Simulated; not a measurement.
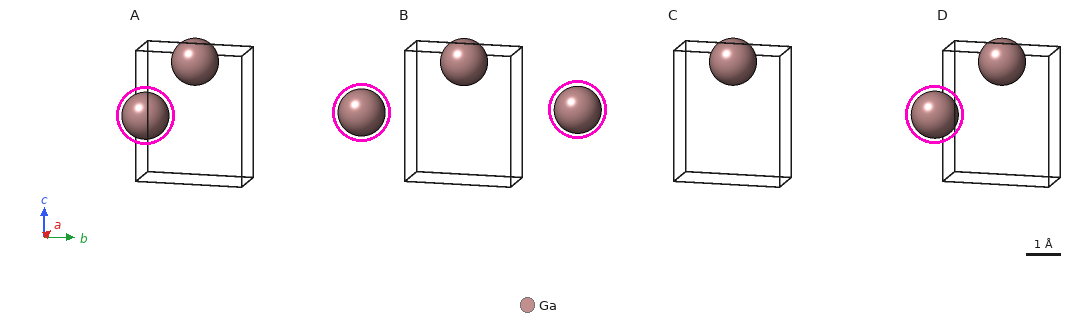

4 geometries from a converged minimum-energy path of a 2-atom cell of Ga (set up in Cmcm), shuffled. A spheres-only model of the reduced simulation cell (origin moved), seen from a free direction. The moving atom is ringed, with any periodic copies. Lengths and directions refer to the drawn axes.

Computed with DFT, PBEsol, PAW with the program's default frozen-core files, scalar-relativistic. Run with plane-wave cutoff 420 eV; k-point mesh 8 × 8 × 7; Fermi-Dirac smearing 0.05 eV; 5 movable images; climbing image.

Which of them lies highest in energy?

B. In order along the path, whose images run from 0 to 6: A (image 0, 0.00 eV), D (image 1, +0.16 eV), B (image 3, +0.74 eV), C (image 6, 0.00 eV). A Ga atom travels furthest, 3.17 Å from end to end, along −b, on a straight line. At the highest image its nearest neighbour (Ga) is 2.23 Å away, against 2.72 Å at the start.

Run time: the run behind this (2 atoms in its input) took 2.6 min on 4 threads of Arm Neoverse V1, with a peak memory of 1.4 GiB. The host was shared, so the time is rough. The program was a development build.
